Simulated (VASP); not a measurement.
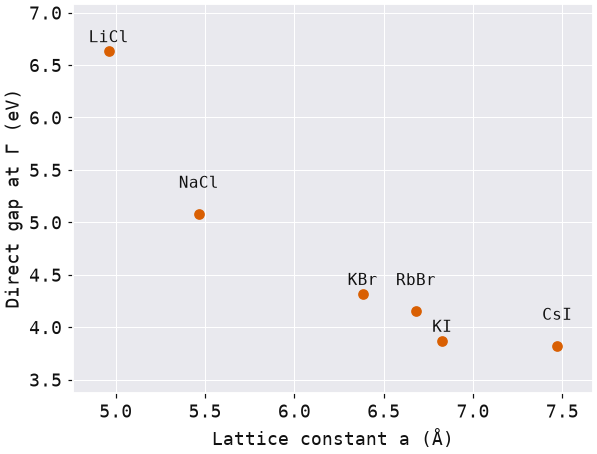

Direct gap at Γ, for six rocksalt crystals against the lattice constant, each in the cell that this method relaxed. All by VASP with LDA, without spin-orbit coupling, no moments; potentials: VASP PAW LDA potentials, release 64 (Li_sv, Cl) (LiCl); VASP PAW LDA potentials, release 64 (Na_pv, Cl) (NaCl); VASP PAW LDA potentials, release 64 (K_sv, Br) (KBr); VASP PAW LDA potentials, release 64 (Rb_sv, Br) (RbBr); VASP PAW LDA potentials, release 64 (K_sv, I) (KI); VASP PAW LDA potentials, release 64 (Cs_sv, I) (CsI).

### Does the value at Γ follow the lattice constant?

Loosely: it tends to fall by about 1.1 eV per Å (correlation −0.93). More than one element changes from compound to compound, so size isn't the only cause. The lowest value is 3.82 eV (CsI) and the highest 6.63 eV (LiCl).

| compound | a (Å) | k mesh | Γ (eV) | smallest gap found (eV) |
| --- | --- | --- | --- | --- |
| LiCl | 4.960 | 10×10×10 | 6.63 | 6.51 |
| NaCl | 5.465 | 8×8×8 | 5.08 | 5.08 |
| KBr | 6.382 | 8×8×8 | 4.31 | 4.32 |
| RbBr | 6.680 | 7×7×7 | 4.15 | 4.15 |
| KI | 6.827 | 8×8×8 | 3.87 | 3.87 |
| CsI | 7.471 | 6×6×6 | 3.82 | 3.82 |

LDA, GGA and most meta-GGA functionals understate gaps. Spin-orbit coupling is left out, which matters for Cs, I and Br. NaCl: the cell was derived from a database entry in an earlier step, so it needn't be the measured one. The usual form of CsI is CsCl-type. The cell was derived from a database entry in an earlier step, so it needn't be the measured one. In LiCl the smallest gap is indirect or lies off these points.

Run times: 6 timed runs behind this (LDA cell relaxation; inputs of 2 atoms) took 19 to 74 s of wall time each (median 43 s), on one MPI rank of various Intel Xeon processors. Launch command: `mpirun -np 1 vasp_std > vasp.out`. The hosts were shared with other jobs, which can slow a run.
